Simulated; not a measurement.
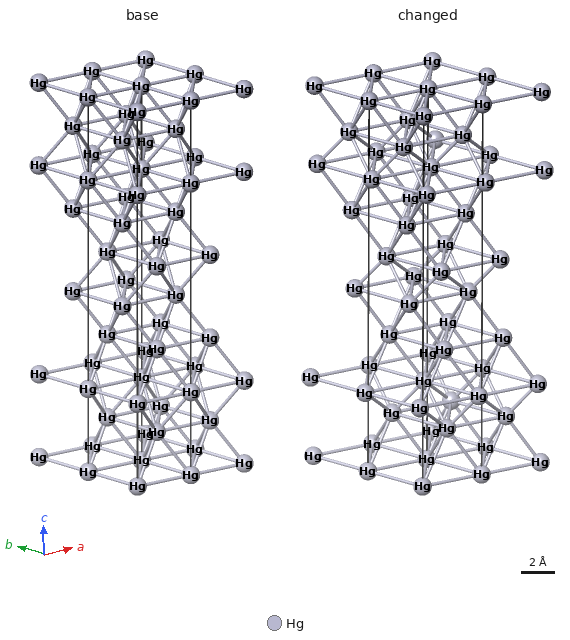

Left: a symmetric starting cell of Hg. Right: the same structure after one change, at the same scale. Style: ball-and-stick. Shown: the conventional cell (3 times the calculation's cell), repeated 2 × 2 × 1 with one cell outlined, from a free direction. Lengths and directions refer to the drawn axes.

Computed with DFT PBE, scalar-relativistic, plane waves, PAW. Set-up: plane-wave cutoff 420 eV; k-point mesh 12 × 12 × 4; occupations gaussian; smearing width 0.05 eV; no spin polarisation.

Which change leads from the left to the right?

Answer. The cell is strained by +10.7 % along [1 −1 0], +5.0 % along [1 1 0], −1.1 % along c (volume +15.0 %) and atoms are displaced by 0.32 Å relative to the cell. No relaxation follows. The starting cell wasn't computed here and needn't be at equilibrium, so the pressure needn't be due to the change alone.

And its effect?

Answer. Near-neighbour distances before and after: Hg–Hg 3.461 → 2.965 to 3.298 Å, Hg–Hg 3.607 → 3.791 to 3.942 Å, Hg–Hg 3.521 → 3.708 to 3.843 Å. The space group stays C2/m (No. 12). The pressure is 0.0 GPa (not all of it need come from the change, since the unchanged cell can be under pressure at this level too). The principal stresses (compression positive) are 1.0 GPa along [3 −3 1] and −0.5 GPa across it. The largest forces, 0.45 eV/Å, act on 2 Hg atoms of the calculation's cell. The forces point straight back along the displacements (cosine −0.99).

Run time: the PBE single point behind this (3 atoms in its input) took 22 s (wall time) on one thread (processor not recorded). The command was `dft run input.yaml --threads 1 --pin off --max-ram 1331MiB --backend cpu --events-out ev --progress --plain --runs-dir out`. The program was a development build.
